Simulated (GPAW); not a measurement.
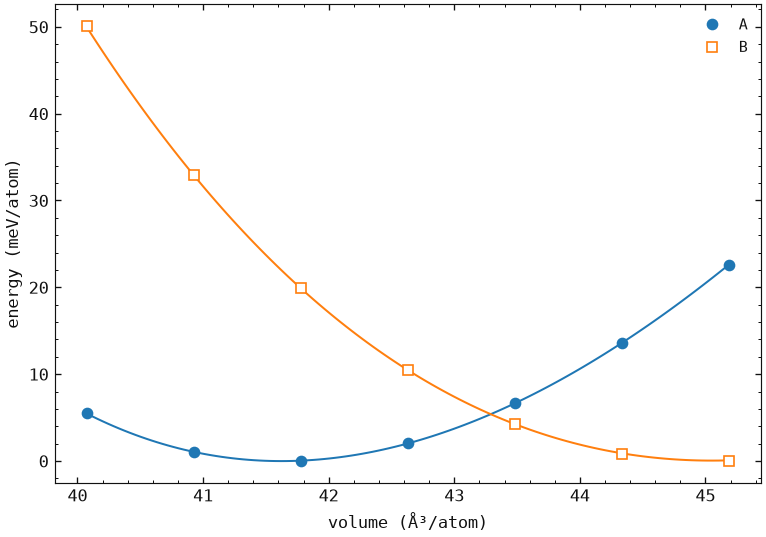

The figure compares two calculations of the energy against volume, each curve from its own zero. The first is for I, space group Cmce (No. 64).

The cell holds 4 atoms.

How it was computed, with GPAW 26.7.0: PAW DFT in plane waves, on a grid or in atomic orbitals, no spin polarisation; energies at scaled volumes of the given cell, shape and fractions fixed, counted from the fit's minimum, third-order Birch-Murnaghan fit. Level: r2SCAN.

- k mesh: 6×6×3
- occupations: Fermi–Dirac
- smearing width: 0.05 eV
- potentials: GPAW PAW data sets (gpaw data 1.2.1)
- wave cutoff: 600 eV
- program settings: basis pw

In the second, the level changes from r2SCAN to LDA.

> Which of A and B is the second calculation, and what did the change do?

A. The equilibrium volume falls from 45.05 to 41.62 Å³/atom (−7.6 %) and the bulk modulus rises from 23.0 to 28.1 GPa (+22 %).

For r2SCAN, limits of the calculation: the fit and the printed pressures may not fully agree, or the minimum may lie near the end of the range; the atomic fractions, and in a volume scan the shape, are frozen while scaling, which makes layered, chain and framework solids too stiff.

For LDA, limits of the calculation: the atomic fractions, and in a volume scan the shape, are frozen while scaling, which makes layered, chain and framework solids too stiff.

V0 and the bulk modulus come from third-order Birch–Murnaghan fits.

Wall time of the runs with 4 atoms in the input: r2SCAN equation of state, 8.8 min on 4 MPI ranks of AMD EPYC 7R43 (Zen 3); LDA equation of state, 15 min on one thread of Intel Xeon at 2.5 GHz (Skylake/Cascade Lake). This isn't a like-for-like benchmark. The hosts were shared with other jobs, which can slow a run.
